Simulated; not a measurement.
## Run report: Ga₂O₃, geometry relaxation (part 2 of 3)

The same run, continued: Ga₂O₃ (10 atoms in the cell); DFT PBE, scalar-relativistic, plane waves, PAW, no spin polarisation; cutoff 420 eV, 10×10×6 k-mesh, Gaussian smearing of 0.02 eV. The structure derives from a Materials Project entry.

Geometry of the input (Å; fractional positions):
```
6.1402  -1.5238  0.0000
6.1402  1.5238  0.0000
-1.3841  0.0000  5.6503
Ga 0.3412  0.3412  0.6853
Ga 0.6588  0.6588  0.3147
Ga 0.9095  0.9095  0.2052
Ga 0.0905  0.0905  0.7948
O  0.5035  0.5035  0.7433
O  0.4965  0.4965  0.2567
O  0.8266  0.8266  0.4368
O  0.1734  0.1734  0.5632
O  0.1645  0.1645  0.1092
O  0.8355  0.8355  0.8908
```

**The program's output, continued**
```
SCF iter   1: F=—  HF=-18540.113423 eV  |F-HF|=—  |Δ(HF+E_count)|=         —  Δρ=7.43e-4  dr2=3.29e-5  ethr=1.18e-7  ⟨swp⟩=3.0  Hψ=57679  notcnv=0
preconditioner: auto → Resta (q_TF=auto, 2.631 Å⁻¹)  ε∞=4.6  [insulator: Δε(μ)=2.027 eV  Ē_g=17.447 eV  σ=0.020 eV  W_gap=1.00  n_scr=34 (ndim 8)  ℏωp=33.3 eV  f_vac=0.019  D(μ)=0.00/eV (n_scr^D=0)  ε∞_Penn≈4.6]
SCF iter   2: F=—  HF=-18540.117505 eV  |F-HF|=—  |Δ(HF+E_count)|=   4.08e-3  Δρ=3.74e-4  dr2=1.03e-5  ethr=3.74e-8  ⟨swp⟩=2.8  Hψ=16681  notcnv=0
SCF iter   3: F=—  HF=-18540.118694 eV  |F-HF|=—  |Δ(HF+E_count)|=   1.19e-3  Δρ=1.33e-4  dr2=1.03e-6  ethr=1.17e-8  ⟨swp⟩=2.7  Hψ=16727  notcnv=0
SCF iter   4: F=—  HF=-18540.118857 eV  |F-HF|=—  |Δ(HF+E_count)|=   1.63e-4  Δρ=1.07e-5  dr2=4.84e-8  ethr=1.17e-9  ⟨swp⟩=2.0  Hψ=16856  notcnv=0
SCF iter   5: F=—  HF=-18540.118857 eV  |F-HF|=—  |Δ(HF+E_count)|=   1.37e-7  Δρ=4.43e-6  dr2=3.73e-9  ethr=5.50e-11  ⟨swp⟩=2.0  Hψ=16465  notcnv=0
SCF iter   6: F=—  HF=-18540.118857 eV  |F-HF|=—  |Δ(HF+E_count)|=   1.65e-7  Δρ=1.00e-6  dr2=8.48e-10  ethr=4.24e-12  ⟨swp⟩=2.0  Hψ=16803  notcnv=0
SCF iter   7: F=—  HF=-18540.118857 eV  |F-HF|=—  |Δ(HF+E_count)|=   1.04e-9  Δρ=4.22e-7  dr2=1.82e-10  ethr=1.00e-12  ⟨swp⟩=2.0  Hψ=16140  notcnv=0
SCF iter   8: F=-18540.118857 eV  HF=-18540.118857 eV  |F-HF|=2.18e-11  |Δ(HF+E_count)|=  1.46e-11  Δρ=2.20e-7  dr2=4.39e-11  ethr=1.00e-12  ⟨swp⟩=6.0  Hψ=41861  notcnv=0
SCF 7 converged in 8 iterations: F = -18540.118857 eV  dr2 = 4.39e-11
relax step   7: F+E_penalty+E_count = -18540.11885717 eV  Δ(F+E_penalty+E_count) = -2.091e-2 eV  max|allowed force component| = 1.755e-3 eV/Å  Δτ_max = 0.0000 Å  P = +0.302 GPa  Ω = 109.440 Å³  stress off target by 3.25e-1 GPa  SCF on the basis re-selected at this cell (its energy is not comparable with the rows above)  (8 SCF iters)
basis re-selected at this cell: Δ(F+E_penalty+E_count) = -2.091e-2 eV, ΔP = +0.301 GPa vs the last step (what re-selecting the basis moved, of the pressure what is left beyond the Pulay correction that the steps carried, after the strain that the cell walked since its last selection, with what the two solves' SCF thresholds leave and, on support functions, any second-order correction that the steps lacked; it is no measure of the basis error at this ecutwfc). This SCF's stress stands 3.25e-1 GPa from its target on what of the cell is left free (relax.cell.stress_tol is 5.00e-2 GPa) and its largest allowed force component is 1.75e-3 eV/Å (relax.f_tol is 5.00e-3 eV/Å): not within both, so this SCF does not close the relaxation
Crystal: 10 atoms, lattice volume = 109.638 Å³
Basis set: ecut = 420 eV, 2141 PW (Γ), FFT grids on a1−a2, a2, a3, exchange–correlation on 48×90×80 points (8 copies of the dense FFT grid, shifted against one another)
iter 1 solved again at ethr=9.62e-8 eV; its pass at ethr=3.10e-3 eV (dr2=8.46e-5 eV) is discarded
SCF iter   1: F=—  HF=-18540.118013 eV  |F-HF|=—  |Δ(HF+E_count)|=         —  Δρ=3.89e-4  dr2=8.45e-5  ethr=9.62e-8  ⟨swp⟩=2.0  Hψ=35417  notcnv=0
preconditioner: auto → Resta (q_TF=auto, 2.630 Å⁻¹)  ε∞=4.6  [insulator: Δε(μ)=2.011 eV  Ē_g=17.431 eV  σ=0.020 eV  W_gap=1.00  n_scr=34 (ndim 8)  ℏωp=33.3 eV  f_vac=0.020  D(μ)=0.00/eV (n_scr^D=0)  ε∞_Penn≈4.6]
SCF iter   2: F=—  HF=-18540.118127 eV  |F-HF|=—  |Δ(HF+E_count)|=   1.14e-4  Δρ=1.65e-4  dr2=1.29e-5  ethr=9.61e-8  ⟨swp⟩=3.0  Hψ=17170  notcnv=0
SCF iter   3: F=—  HF=-18540.118127 eV  |F-HF|=—  |Δ(HF+E_count)|=   3.50e-7  Δρ=6.39e-5  dr2=2.98e-6  ethr=1.46e-8  ⟨swp⟩=2.0  Hψ=16071  notcnv=0
SCF iter   4: F=—  HF=-18540.118127 eV  |F-HF|=—  |Δ(HF+E_count)|=   3.45e-7  Δρ=1.95e-5  dr2=3.82e-7  ethr=3.38e-9  ⟨swp⟩=2.0  Hψ=14852  notcnv=0
SCF iter   5: F=-18540.118127 eV  HF=-18540.118127 eV  |F-HF|=1.38e-8  |Δ(HF+E_count)|=   5.65e-8  Δρ=1.05e-5  dr2=8.29e-8  ethr=3.01e-10  ⟨swp⟩=9.7  Hψ=59456  notcnv=0
SCF 8 converged in 5 iterations: F = -18540.118127 eV  dr2 = 8.29e-8
relax step   8: F+E_penalty+E_count = -18540.11812694 eV  Δ(F+E_penalty+E_count) = +7.302e-4 eV  max|allowed force component| = 1.455e-3 eV/Å  Δτ_max = 0.0024 Å  P = +0.012 GPa  Ω = 109.638 Å³  energy of the carried Pulay correction = -9.285e-4 eV  (5 SCF iters, dr2 threshold 2.65e-7 eV, accepted)
iter 1 solved again at ethr=5.30e-8 eV; its pass at ethr=3.10e-3 eV (dr2=4.67e-5 eV) is discarded
SCF iter   1: F=—  HF=-18540.118695 eV  |F-HF|=—  |Δ(HF+E_count)|=         —  Δρ=1.52e-4  dr2=6.76e-7  ethr=5.30e-8  ⟨swp⟩=3.1  Hψ=60696  notcnv=0
preconditioner: auto → Resta (q_TF=auto, 2.630 Å⁻¹)  ε∞=4.6  [insulator: Δε(μ)=2.012 eV  Ē_g=17.433 eV  σ=0.020 eV  W_gap=1.00  n_scr=34 (ndim 8)  ℏωp=33.3 eV  f_vac=0.020  D(μ)=0.00/eV (n_scr^D=0)  ε∞_Penn≈4.6]
SCF iter   2: F=—  HF=-18540.119053 eV  |F-HF|=—  |Δ(HF+E_count)|=   3.58e-4  Δρ=7.68e-5  dr2=1.79e-7  ethr=7.68e-10  ⟨swp⟩=2.0  Hψ=16721  notcnv=0
SCF iter   3: F=—  HF=-18540.119129 eV  |F-HF|=—  |Δ(HF+E_count)|=   7.55e-5  Δρ=1.42e-5  dr2=2.80e-8  ethr=2.03e-10  ⟨swp⟩=2.2  Hψ=13760  notcnv=0
SCF iter   4: F=—  HF=-18540.119131 eV  |F-HF|=—  |Δ(HF+E_count)|=   2.25e-6  Δρ=1.60e-6  dr2=1.33e-9  ethr=3.18e-11  ⟨swp⟩=2.0  Hψ=15970  notcnv=0
SCF iter   5: F=—  HF=-18540.119131 eV  |F-HF|=—  |Δ(HF+E_count)|=   1.40e-8  Δρ=6.76e-7  dr2=4.12e-10  ethr=1.51e-12  ⟨swp⟩=2.9  Hψ=18591  notcnv=0
SCF iter   6: F=-18540.119131 eV  HF=-18540.119131 eV  |F-HF|=6.18e-11  |Δ(HF+E_count)|=   2.48e-9  Δρ=1.63e-7  dr2=2.50e-11  ethr=1.00e-12  ⟨swp⟩=4.2  Hψ=44942  notcnv=0
SCF 9 converged in 6 iterations: F = -18540.119131 eV  dr2 = 2.50e-11
relax step   9: F+E_penalty+E_count = -18540.11913106 eV  Δ(F+E_penalty+E_count) = -1.004e-3 eV  max|allowed force component| = 1.567e-3 eV/Å  Δτ_max = 0.0000 Å  P = +0.018 GPa  Ω = 109.638 Å³  stress off target by 2.13e-2 GPa  SCF on the basis re-selected at this cell (its energy is not comparable with the rows above)  (6 SCF iters)
```

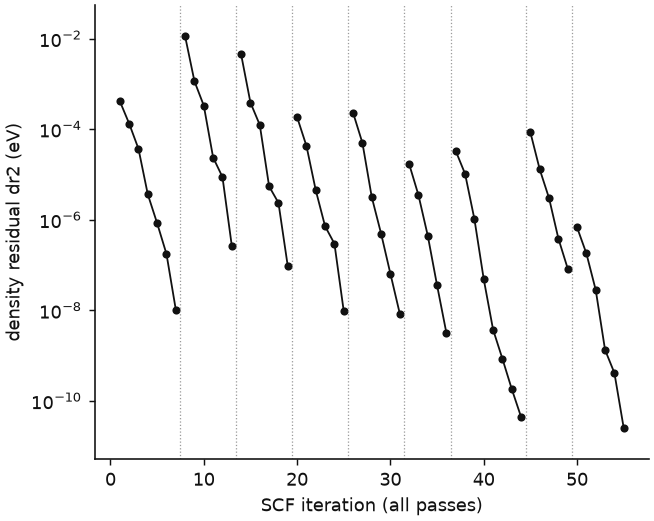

**Figure 1.** Convergence of the self-consistent field: density residual dr2 against the SCF iteration. The dotted lines part the SCF passes of the relaxation: geometry steps, rejected trials and re-solves on a re-selected basis. The 9 passes take 5 to 8 iterations each, 55 in all.

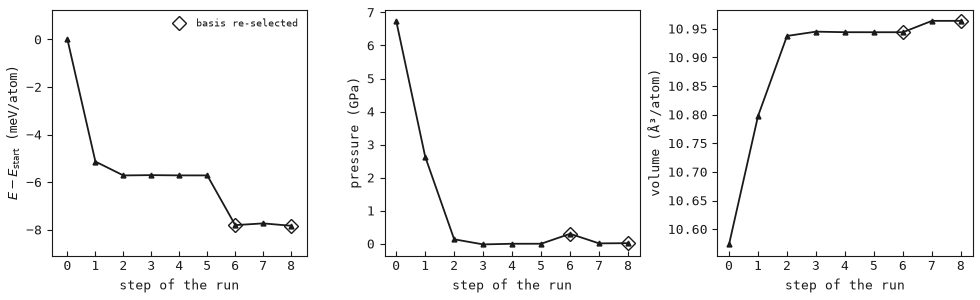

**Figure 2.** Progress of the relaxation, step by step (the first geometry is step 0 here and step 1 in the log).

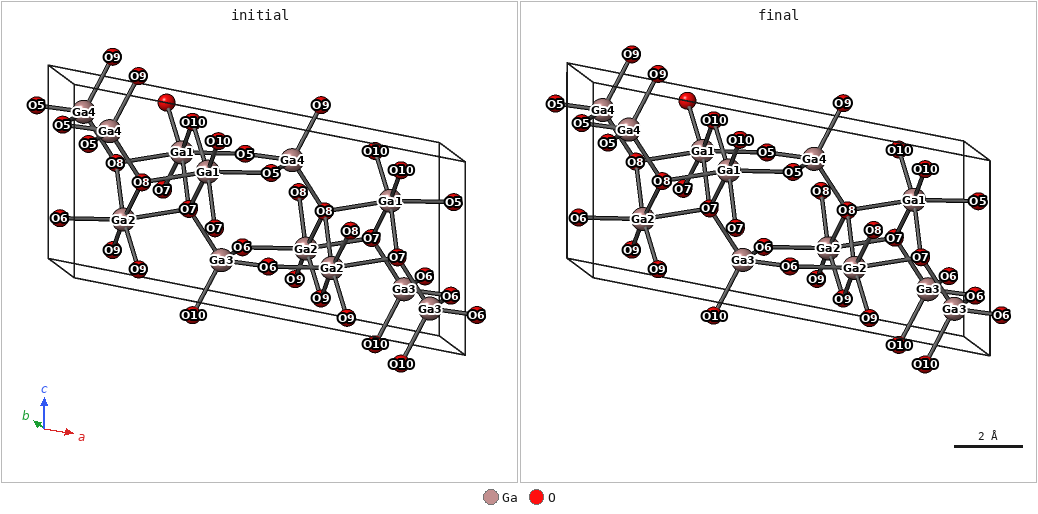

**Figure 3.** Before (left) and after (right) the relaxation, at one scale (ball-and-stick view of the cell 2 times as large as that of the calculation, set on its symmetry axes, with bonded neighbours outside it, seen slightly off an axis). After 6 geometry steps the energy has fallen by 7.7 meV per atom. Largest force component: 0.15 eV/Å at the start, 0.0016 eV/Å at the end. Pressure: 6.74 GPa at the start and 0.02 GPa at the end. The largest moves relative to the cell, 0.012 Å, are those of O9 and O10. Largest moves by element: O 0.012 Å, Ga 0.007 Å. Cell: a 12.280 → 12.454 Å (+1.4 %), b 3.048 → 3.083 Å (+1.2 %), c 5.817 → 5.878 Å (+1.0 %). Volume +3.7 %. Among the contacts that change: Ga1–O5 1.942 → 1.971 Å, Ga1–O7 2.079 → 2.108 Å, Ga1–O8 2.013 → 2.042 Å, Ga3–O7 1.872 → 1.895 Å. The space group stays C2/m (No. 12). The energy change given includes the shifts at the re-selections in mid-walk, which come without any move. A last SCF at the same geometry on a re-selected plane-wave basis shifts the energy by −0.1 meV per atom. (Atoms are counted from 1 in the order of the input.)

```
basis re-selected at this cell: Δ(F+E_penalty+E_count) = -1.004e-3 eV, ΔP = +0.006 GPa vs the last step (what re-selecting the basis moved, of the pressure what is left beyond the Pulay correction that the steps carried, after the strain that the cell walked since its last selection, with what the two solves' SCF thresholds leave and, on support functions, any second-order correction that the steps lacked; it is no measure of the basis error at this ecutwfc). This SCF's stress stands 2.13e-2 GPa from its target on what of the cell is left free (relax.cell.stress_tol is 5.00e-2 GPa) and its largest allowed force component is 1.57e-3 eV/Å (relax.f_tol is 5.00e-3 eV/Å): within both
SCF converged after 6 iterations
Free energy (F): -18540.119131 eV
Harris-Foulkes:  -18540.119131 eV  (|F-HF|=6.18e-11)
Internal energy: -18540.119131 eV  (E = F + TS)
E sigma→0 (E₀):  -18540.119131 eV
Fermi energy:    8.565084 eV
--- Per-component energies (eV) ---
  E_band       = -146.322669
  E_kinetic    = 1514.175846
  E_local      = -9271.242505  (includes V_loc(G=0)·N_el)
  E_nonlocal   = 2020.201716
  E_hartree    = 4150.812724
  E_xc         = -710.597936
  E_vxc        = -787.666423  (∫ρ·V_xc dr)
  E_paw        = -8942.042468  (= ΣΔE_a)
  E_vpaw       = -1923.431382  (= ΣTr[D̂ρ^β])
  E_aug_tail   = 0.014301  (compensation charges beyond the density's cutoff)
  E_ewald      = -7301.440807
  E_smearing   = -0.000000  (= −TS)
  E_closure    = 0.000000  (closes the sum)
  Σ components = -18540.119131   (vs F -18540.119131, Δ=0.00e0)
--- Forces (eV/Å), atoms counted from 1 ---
  atom   1  Ga     0.00083898     0.00000000     0.00097475
  atom   2  Ga    -0.00083898     0.00000000    -0.00097475
  atom   3  Ga     0.00156731     0.00000000     0.00018730
  atom   4  Ga    -0.00156731     0.00000000    -0.00018730
  atom   5  O      0.00081278     0.00000000     0.00010488
  atom   6  O     -0.00081278     0.00000000    -0.00010488
  atom   7  O     -0.00044285     0.00000000    -0.00052650
  atom   8  O      0.00044285     0.00000000     0.00052650
  atom   9  O      0.00025829     0.00000000     0.00005501
  atom  10  O     -0.00025829     0.00000000    -0.00005501
  max |Σ_I F_I| component: 1.63e-19 eV/Å
--- Stress (GPa, compression-positive) ---
        0.021288       0.000000      -0.000638
        0.000000       0.018930       0.000000
       -0.000638       0.000000       0.013938
  P = ⅓ Tr σ = 0.0181 GPa (0.181 kbar)
--- Band table (eV; the first three rows and the last of 172) ---
  k-point 0: bands = ["-11.0494", "-10.0014", "-9.9727", "-9.8699", "-9.4256", "-9.4235", "-5.4230", "-5.3943", "-5.3897", "-5.3322", "-5.2423", "-5.2420", "-5.2268", "-5.2262", "-5.1670", "-5.0612", "-5.0491", "-5.0457", "-5.0276", "-5.0133", "-5.0065", "-4.9694", "-4.9580", "-4.8426", "-4.7148", "-4.6451", "0.7458", "1.7811", "2.8639", "3.5613", "4.1807", "4.9775", "5.1097", "5.4225", "5.6418", "5.6991", "5.9657", "6.0136", "6.5847", "6.8621", "6.9026", "7.0932", "7.2732", "7.5382", "9.5708", "12.9338", "13.8526", "14.0265", "15.1165", "15.9732", "16.5573", "16.7760", "18.5475", "19.5822"]
  k-point 1: bands = ["-11.0029", "-10.0901", "-9.9818", "-9.8231", "-9.4681", "-9.3926", "-5.4160", "-5.3953", "-5.3904", "-5.3315", "-5.2814", "-5.2359", "-5.2354", "-5.2176", "-5.1650", "-5.0634", "-5.0575", "-5.0534", "-5.0399", "-5.0190", "-5.0055", "-4.9583", "-4.9570", "-4.8240", "-4.7731", "-4.5503", "0.8619", "1.9206", "2.7310", "3.5807", "4.2315", "4.9784", "5.2126", "5.3706", "5.5872", "5.6351", "5.8805", "5.9714", "6.4610", "6.9102", "6.9189", "6.9242", "7.2380", "7.3206", "10.0688", "13.0609", "13.7014", "14.1219", "14.9618", "16.1015", "16.3485", "16.9642", "18.7880", "19.6088"]
  k-point 2: bands = ["-10.8818", "-10.2690", "-9.9936", "-9.7551", "-9.5010", "-9.3901", "-5.3990", "-5.3967", "-5.3921", "-5.3366", "-5.3266", "-5.2734", "-5.2218", "-5.1976", "-5.1656", "-5.0753", "-5.0717", "-5.0671", "-5.0540", "-5.0221", "-5.0040", "-4.9556", "-4.9380", "-4.8261", "-4.7914", "-4.4441", "1.1949", "2.1215", "2.5343", "3.5315", "4.3808", "5.0049", "5.0394", "5.4024", "5.5076", "5.6342", "5.7210", "6.0133", "6.2207", "6.4372", "6.9239", "6.9983", "7.0430", "7.2799", "11.0209", "12.8641", "13.6753", "14.2715", "14.9723", "15.5473", "16.8620", "17.1148", "19.0178", "19.1917"]
  k-point 171: bands = ["-10.6690", "-10.3050", "-10.1465", "-9.8388", "-9.5524", "-9.3367", "-5.4071", "-5.4014", "-5.4003", "-5.3804", "-5.3283", "-5.3254", "-5.2227", "-5.2074", "-5.1822", "-5.1681", "-5.0847", "-5.0832", "-5.0620", "-5.0554", "-5.0016", "-4.9789", "-4.9535", "-4.9016", "-4.4255", "-4.2805", "2.0232", "2.2719", "2.4604", "2.9645", "4.0806", "4.5391", "4.7621", "4.9929", "5.2052", "5.4963", "5.7682", "6.3479", "6.6424", "6.8551", "6.9232", "6.9243", "6.9753", "7.5489", "12.3172", "12.5425", "13.3831", "13.6661", "14.3739", "15.0210", "17.0655", "17.4433", "18.9549", "19.3038"]
--- Relaxed structure (7 steps of the walk, 7 accepted, 2 SCFs on fresh bases) ---
  F+E_penalty+E_count = -18540.11913106 eV   max|allowed force component| = 1.567e-3 eV/Å   (the final SCF, on the basis selected at the relaxed cell)
  cell:  # Å, volume = 109.6382 Å³
    - [6.227096952110467, -1.5416465324162212, 0.006223730485557471]
    - [6.227096952110467, 1.5416465324162212, 0.006223730485557461]
    - [-1.3979837265894153, -1.9513859704421304e-17, 5.708937267528928]
  atoms:
    - { symbol: Ga, position: [0.3414969632810886, 0.3414969632810886, 0.6858233475539726] }
    - { symbol: Ga, position: [0.6585030367189112, 0.6585030367189112, 0.3141766524460273] }
    - { symbol: Ga, position: [0.9100736972209528, 0.9100736972209528, 0.205272264839438] }
    - { symbol: Ga, position: [0.08992630277904702, 0.08992630277904702, 0.7947277351605616] }
    - { symbol: O, position: [0.5039752966247949, 0.5039752966247949, 0.7433114551235901] }
    - { symbol: O, position: [0.4960247033752049, 0.4960247033752049, 0.25668854487641013] }
    - { symbol: O, position: [0.8263047161474409, 0.8263047161474409, 0.435665756052382] }
    - { symbol: O, position: [0.17369528385255925, 0.17369528385255925, 0.5643342439476179] }
    - { symbol: O, position: [0.16350913171103418, 0.16350913171103418, 0.10920192118185362] }
    - { symbol: O, position: [0.8364908682889655, 0.8364908682889655, 0.8907980788181464] }
```

Run time: a run of the PBE cell relaxation behind this (10 atoms in its input) took 35 s of wall time on 8 threads of Intel Xeon 6975P-C (Granite Rapids), with a peak memory of 1.2 GiB. The command was `dft run input.yaml --threads 8 --pin off --max-ram 20480MiB --backend cpu --events-out ev --progress --plain --runs-dir out`. The host was shared, so the time is rough. The program was a development build.
